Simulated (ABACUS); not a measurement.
**Single-point calculation at one volume of an equation of state of HfTe2 (part 2 of 2)**

The same run, continued: HfTe2 (P-3m1, 3 atoms in the cell); Kohn-Sham DFT of a periodic cell, PBE, PseudoDojo NC SR 0.4.1 PBE standard, no spin polarisation (ABACUS 3.10.1); cutoff 1360.57 eV, 8×8×4 k-mesh, fermi-dirac of 0.05 eV. The structure derives from a Materials Project entry. It belongs to a series of runs on one base structure; here: volume scaled by 0.94.

Geometry of the input (Å; fractional positions):
```
3.9109  0.0000  0.0000
-1.9554  3.3869  0.0000
0.0000  0.0000  6.8888
Hf 0.0000  0.0000  0.0000
Te 0.6667  0.3333  0.7527
Te 0.3333  0.6667  0.2473
```

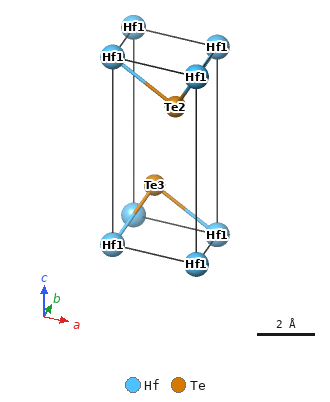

Figure 1. The structure (ball-and-stick view of the cell of the calculation, seen slightly off an axis; atoms are numbered from 1 in the order of the input).

### The program's output, continued
```
 SETUP EXTENDED REAL SPACE GRID FOR GRID INTEGRATION
                          real space grid = [ 48, 48, 90 ]
                 big cell numbers in grid = [ 12, 12, 30 ]
             meshcell numbers in big cell = [ 4, 4, 3 ]
                        extended fft grid = [ 15, 15, 19 ]
                dimension of extened grid = [ 43, 43, 69 ]
                            UnitCellTotal = 75
              Atom number in sub-FFT-grid = 3
    Local orbitals number in sub-FFT-grid = 62
                                ParaV.nnr = 29337
                                 init_chg = atomic

 LCAO ALGORITHM --------------- ION=   1  ELEC=   1--------------------------------

 Density error is 0.0363602881411
----------------------------------------------------------
     Energy           Rydberg                 eV
----------------------------------------------------------
 E_KohnSham     -532.4111276914      -7243.8250152088
 E_Harris       -531.7845226072      -7235.2996156678
 E_Fermi        0.7384135484         10.0466317387
----------------------------------------------------------

 LCAO ALGORITHM --------------- ION=   1  ELEC=   2--------------------------------

 Density error is 0.0149391245106
----------------------------------------------------------
     Energy           Rydberg                 eV
----------------------------------------------------------
 E_KohnSham     -532.4121919620      -7243.8394953532
 E_Harris       -531.9041296308      -7236.9269527095
 E_Fermi        0.7272273013         9.8944350388
----------------------------------------------------------

 LCAO ALGORITHM --------------- ION=   1  ELEC=   3--------------------------------

 Density error is 0.0123602194597
----------------------------------------------------------
     Energy           Rydberg                 eV
----------------------------------------------------------
 E_KohnSham     -532.4169802420      -7243.9046432445
 E_Harris       -532.7985482852      -7249.0961428074
 E_Fermi        0.7464046742         10.1553565828
----------------------------------------------------------

 LCAO ALGORITHM --------------- ION=   1  ELEC=   4--------------------------------

 Density error is 0.00176288823132
----------------------------------------------------------
     Energy           Rydberg                 eV
----------------------------------------------------------
 E_KohnSham     -532.4207388604      -7243.9557818715
 E_Harris       -532.3166839100      -7242.5400416403
 E_Fermi        0.7361326345         10.0155983136
----------------------------------------------------------

 LCAO ALGORITHM --------------- ION=   1  ELEC=   5--------------------------------

 Density error is 0.000230773232146
----------------------------------------------------------
     Energy           Rydberg                 eV
----------------------------------------------------------
 E_KohnSham     -532.4208155909      -7243.9568258435
 E_Harris       -532.4229043205      -7243.9852444675
 E_Fermi        0.7377241038         10.0372513630
----------------------------------------------------------

 LCAO ALGORITHM --------------- ION=   1  ELEC=   6--------------------------------

 Density error is 3.89516268357e-05
----------------------------------------------------------
     Energy           Rydberg                 eV
----------------------------------------------------------
 E_KohnSham     -532.4208160834      -7243.9568325441
 E_Harris       -532.4206208201      -7243.9541758512
 E_Fermi        0.7376702970         10.0365192839
----------------------------------------------------------

 LCAO ALGORITHM --------------- ION=   1  ELEC=   7--------------------------------

 Density error is 2.05877154624e-05
----------------------------------------------------------
     Energy           Rydberg                 eV
----------------------------------------------------------
 E_KohnSham     -532.4208160784      -7243.9568324769
 E_Harris       -532.4209049254      -7243.9580413014
 E_Fermi        0.7376826633         10.0366875369
----------------------------------------------------------

 LCAO ALGORITHM --------------- ION=   1  ELEC=   8--------------------------------

 Density error is 1.8897081117e-06
----------------------------------------------------------
     Energy           Rydberg                 eV
----------------------------------------------------------
 E_KohnSham     -532.4208160831      -7243.9568325406
 E_Harris       -532.4207761130      -7243.9562887191
 E_Fermi        0.7376769005         10.0366091303
----------------------------------------------------------

 LCAO ALGORITHM --------------- ION=   1  ELEC=   9--------------------------------

 Density error is 1.67342021896e-07
----------------------------------------------------------
     Energy           Rydberg                 eV
----------------------------------------------------------
 E_KohnSham     -532.4208160832      -7243.9568325410
 E_Harris       -532.4208241301      -7243.9569420248
 E_Fermi        0.7376772502         10.0366138871
----------------------------------------------------------

 LCAO ALGORITHM --------------- ION=   1  ELEC=  10--------------------------------

 Density error is 3.12109310572e-08
----------------------------------------------------------
     Energy           Rydberg                 eV
----------------------------------------------------------
 E_KohnSham     -532.4208160832      -7243.9568325414
 E_KS(sigma->0) -532.4205957367      -7243.9538345743
 E_Harris       -532.4208157871      -7243.9568285135
 E_band         -49.9668865699       -679.8343686699
 E_one_elec     -244.6126774632      -3328.1262165356
 E_Hartree      136.6372550912       1859.0452283204
 E_xc           -127.1520442364      -1729.9923139637
 E_Ewald        -297.2929087819      -4044.8775344283
 E_entropy(-TS) -0.0004406929        -0.0059959342
 E_descf        0.0000000000         0.0000000000
 E_exx          0.0000000000         0.0000000000
 E_Fermi        0.7376771626         10.0366126956
----------------------------------------------------------

 charge density convergence is achieved
 final etot is -7243.9568325 eV
 EFERMI = 10.036612696 eV

 STATE ENERGY(eV) AND OCCUPATIONS    NSPIN == 1
 1/35 kpoint (Cartesian) = 0.0000 0.0000 0.0000 (2587 pws)
       1       -52.8104     0.00781250
       2       -26.4765     0.00781250
       3       -26.4765     0.00781250
       4       -26.4717     0.00781250
       5       -26.4717     0.00781250
       6       -26.4489     0.00781250
       7       -26.4489     0.00781250
       8       -26.4472     0.00781250
       9       -26.4472     0.00781250
      10       -26.4376     0.00781250
      11       -26.4364     0.00781250
      12       -21.4281     0.00781250
      13       -21.4069     0.00781250
      14       -21.4069     0.00781250
      15       -2.38363     0.00781250
      16      -0.914117     0.00781250
      17        4.83081     0.00781250
      18        7.70099     0.00781250
      19        7.70099     0.00781250
      20        9.86598     0.00756328
      21        10.4418    2.35962e-06
      22        10.4418    2.35962e-06
      23        10.9334    1.26765e-10
      24        10.9631    7.00472e-11
      25        10.9631    7.00472e-11
      26        14.3372    3.45412e-40
      27        14.3372    3.45412e-40

 2/35 kpoint (Cartesian) = -0.031962 0.018453 0.0000 (2587 pws)
       1       -52.8101      0.0468750
       2       -26.4759      0.0468750
       3       -26.4759      0.0468750
       4       -26.4724      0.0468750
       5       -26.4711      0.0468750
       6       -26.4493      0.0468750
       7       -26.4489      0.0468750
       8       -26.4473      0.0468750
       9       -26.4469      0.0468750
      10       -26.4371      0.0468750
      11       -26.4359      0.0468750
      12       -21.4245      0.0468750
      13       -21.4203      0.0468750
      14       -21.4097      0.0468750
      15       -2.20972      0.0468750
      16      -0.877428      0.0468750
      17        5.04390      0.0468750
      18        7.29711      0.0468750
      19        7.75848      0.0468750
      20        8.96639      0.0468750
      21        9.72653      0.0467802
      22        9.90506      0.0437265
      23        10.8130    8.46446e-09
      24        11.5427    3.88100e-15
      25        11.6509    4.46003e-16
      26        13.7696    1.76560e-34
      27        14.2429    1.36651e-38

 3/35 kpoint (Cartesian) = -0.063924 0.036906 0.0000 (2589 pws)
       1       -52.8095      0.0468750
       2       -26.4753      0.0468750
       3       -26.4747      0.0468750
       4       -26.4733      0.0468750
       5       -26.4695      0.0468750
       6       -26.4500      0.0468750
       7       -26.4487      0.0468750
       8       -26.4478      0.0468750
       9       -26.4462      0.0468750
      10       -26.4360      0.0468750
      11       -26.4348      0.0468750
      12       -21.4537      0.0468750
      13       -21.4166      0.0468750
      14       -21.4142      0.0468750
      15       -1.73779      0.0468750
      16      -0.782424      0.0468750
      17        5.61101      0.0468750
      18        6.62412      0.0468750
      19        7.17353      0.0468750
      20        7.83630      0.0468750
      21        9.06233      0.0468750
      22        9.30050      0.0468750
      23        10.4877    5.65623e-06
      24        12.0673    1.07730e-19
      25        12.1627    1.60038e-20
      26        14.1822    4.59770e-38
      27        14.4355    2.90348e-40

 4/35 kpoint (Cartesian) = -0.095886 0.055360 0.0000 (2599 pws)
       1       -52.8088      0.0468750
       2       -26.4770      0.0468750
       3       -26.4738      0.0468750
       4       -26.4719      0.0468750
       5       -26.4680      0.0468750
       6       -26.4503      0.0468750
       7       -26.4488      0.0468750
       8       -26.4482      0.0468750
       9       -26.4455      0.0468750
      10       -26.4347      0.0468750
      11       -26.4336      0.0468750
      12       -21.4863      0.0468750
      13       -21.4235      0.0468750
      14       -21.4042      0.0468750
      15       -1.15217      0.0468750
      16      -0.683999      0.0468750
      17        5.31374      0.0468750
      18        6.48496      0.0468750
      19        6.62746      0.0468750
      20        7.77351      0.0468750
      21        8.28626      0.0468750
      22        8.78424      0.0468750
      23        10.2521    0.000622099
      24        12.4306    7.53000e-23
      25        12.6340    1.28818e-24
      26        13.8558    3.14650e-35
      27        14.8462    7.86496e-44

 5/35 kpoint (Cartesian) = 0.12785 0.22144 0.0000 (2630 pws)
       1       -52.8085      0.0234375
       2       -26.4778      0.0234375
       3       -26.4734      0.0234375
       4       -26.4711      0.0234375
       5       -26.4673      0.0234375
       6       -26.4499      0.0234375
       7       -26.4497      0.0234375
       8       -26.4480      0.0234375
       9       -26.4452      0.0234375
      10       -26.4342      0.0234375
      11       -26.4332      0.0234375
      12       -21.4996      0.0234375
      13       -21.4263      0.0234375
      14       -21.4000      0.0234375
      15      -0.852018      0.0234375
      16      -0.642735      0.0234375
      17        4.75245      0.0234375
      18        6.40526      0.0234375
      19        7.27681      0.0234375
      20        7.59122      0.0234375
      21        7.70288      0.0234375
      22        8.73770      0.0234375
      23        10.1688     0.00155475
      24        12.5759    2.06210e-24
      25        12.6164    9.15679e-25
      26        13.6301    1.43779e-33
      27        14.9555    4.41226e-45

 6/35 kpoint (Cartesian) = -0.031962 0.055360 0.0000 (2585 pws)
       1       -52.8097      0.0468750
       2       -26.4756      0.0468750
       3       -26.4745      0.0468750
       4       -26.4730      0.0468750
       5       -26.4703      0.0468750
       6       -26.4498      0.0468750
       7       -26.4489      0.0468750
       8       -26.4474      0.0468750
       9       -26.4466      0.0468750
      10       -26.4363      0.0468750
      11       -26.4351      0.0468750
      12       -21.4423      0.0468750
      13       -21.4191      0.0468750
      14       -21.4144      0.0468750
      15       -1.88549      0.0468750
      16      -0.810652      0.0468750
      17        5.44606      0.0468750
      18        6.84787      0.0468750
      19        7.59298      0.0468750
      20        7.90342      0.0468750
      21        8.79122      0.0468750
      22        9.63795      0.0468589
      23        10.8993    1.50451e-09
      24        11.7835    3.14348e-17
      25        12.1220    3.61203e-20
      26        13.7341    3.59215e-34
      27        14.3147    3.24979e-39

[... levels at 29 further k points ...]

 correction force for each atom along direction 1 is 3.97136e-15
 correction force for each atom along direction 2 is 1.08235e-14
 correction force for each atom along direction 3 is 1.20413e-14
------------------------------------------------------------------------------------------
 TOTAL-FORCE (eV/Angstrom)
------------------------------------------------------------------------------------------
                       Hf1         0.0000000000         0.0000000000         0.0000000000
                       Te1         0.0000000000         0.0000000000        -1.0670059566
                       Te2         0.0000000000         0.0000000000         1.0670059566
------------------------------------------------------------------------------------------

----------------------------------------------------------------
 TOTAL-STRESS (KBAR)
----------------------------------------------------------------
        55.5094728482         0.0000000016         0.0000000000
         0.0000000016        55.5094728478        -0.0000000000
         0.0000000000        -0.0000000000        67.3476188708
----------------------------------------------------------------
 TOTAL-PRESSURE: 59.455522 KBAR

 --------------------------------------------
 !FINAL_ETOT_IS -7243.9568325414238643 eV
 --------------------------------------------
```

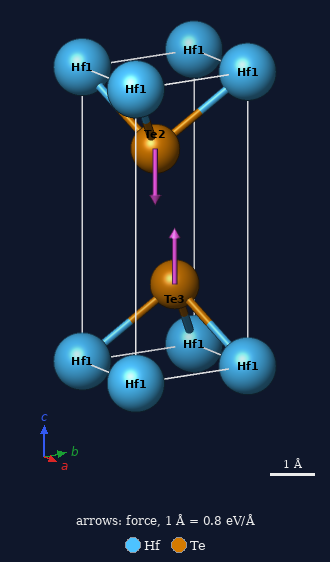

Figure 2. Forces on the atoms as pink arrows (ball-and-stick view of the cell of the calculation, seen slightly off an axis; atoms are numbered from 1 in the order of the input). The largest act on Te2, Te3 (1.07 eV/Å). The geometry is not a stationary point of this energy.

Command: `OMP_NUM_THREADS=1 mpirun -np 4 abacus > log`.
